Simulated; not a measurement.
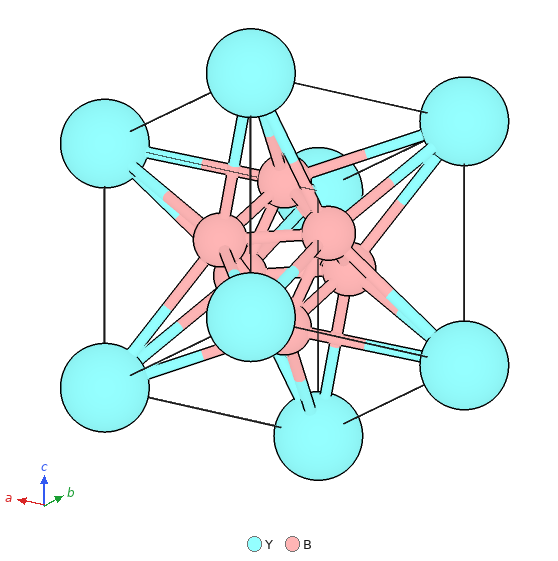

The image is a ball-and-stick drawing of a crystal, viewed from a general direction. The parallelepiped is the conventional unit cell.

Unit-cell dimensions: a = 4.098 Å, b = 4.098 Å, c = 4.098 Å, α = 90.00°, β = 90.00°, γ = 90.00°.

Treated as bonds: B–B up to 1.95 Å, B–Y up to 3.56 Å (cut-off distances).

Question: What ratio of elements does the structure have?

Answer: YB₆. The cell holds 1 Y, 6 B, counting shared atoms by their share.

Question: State the space group and its number.

Answer: Pm-3m (No. 221), with Y on 1a and B on 6f.

Question: What structure family is shown?

Answer: CaB₆ type.

Question: Describe the bonded network.

Answer: The bonds build a three-dimensional framework.

The initial geometry was a structure as deposited in the Crystallography Open Database. Earlier steps of the study may have refined or changed the cell and positions. An electronic-structure calculation with the program was run on it.

Cost: the PBE single point behind this (7 atoms in its input) took 34 s of wall time on 2 threads of Arm Neoverse V1, with a peak memory of 0.42 GiB. The host was shared with other jobs. The program was a development build.
